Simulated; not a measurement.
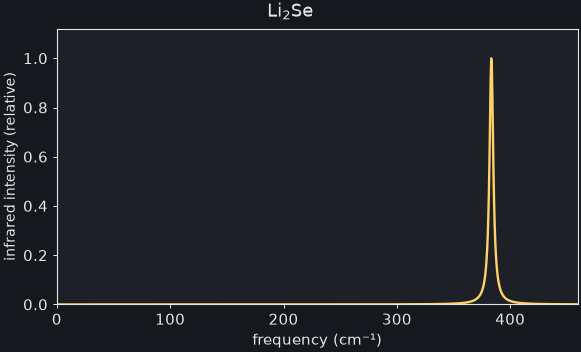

Plotted: infrared spectrum of the zone-centre phonons for Li₂Se, space group Fm-3m (No. 225). Lines are broadened by Lorentzians of 4 cm⁻¹ full width; the spectrum is scaled to its strongest line. These are zero-field (TO) frequencies; inactive modes don't show.

Starting cell:
```cif
data_structure
_symmetry_space_group_name_H-M 'P 1'
_symmetry_Int_Tables_number 1
_cell_length_a 3.9583
_cell_length_b 3.9583
_cell_length_c 3.9583
_cell_angle_alpha 60.000
_cell_angle_beta 60.000
_cell_angle_gamma 60.000
_cell_volume 43.85
loop_
_atom_site_label
_atom_site_type_symbol
_atom_site_fract_x
_atom_site_fract_y
_atom_site_fract_z
_atom_site_occupancy
Li1 Li 0.25000 0.25000 0.25000 1
Li2 Li 0.75000 0.75000 0.75000 1
Se1 Se 0.00000 0.00000 0.00000 1
```

Calculation: infrared-active and silent optical phonons at the zone centre of an insulator with atoms at rest in the given cell, intensity summed over the level, zero macroscopic field, imaginary frequencies are negative, field response on a mesh refined by the program; PAW. Level: PBEsol, no spin polarisation.

wave cutoff 420 eV; k mesh 8×8×8; occupations fixed; pressure 9 GPa.

Which are the strongest infrared lines?

Answer. The strongest infrared line is at 383.4 cm⁻¹, the only infrared-active level.

Timing: the PBEsol phonon run behind this took 31 s (wall time) on one thread of Intel Xeon 6975P-C (Granite Rapids). Command: `dft run input.yaml --threads 1 --pin off --max-ram 1228MiB --backend cpu --events-out ev --progress --plain --runs-dir out`. The host was shared, so the time is rough. The program was a development build.
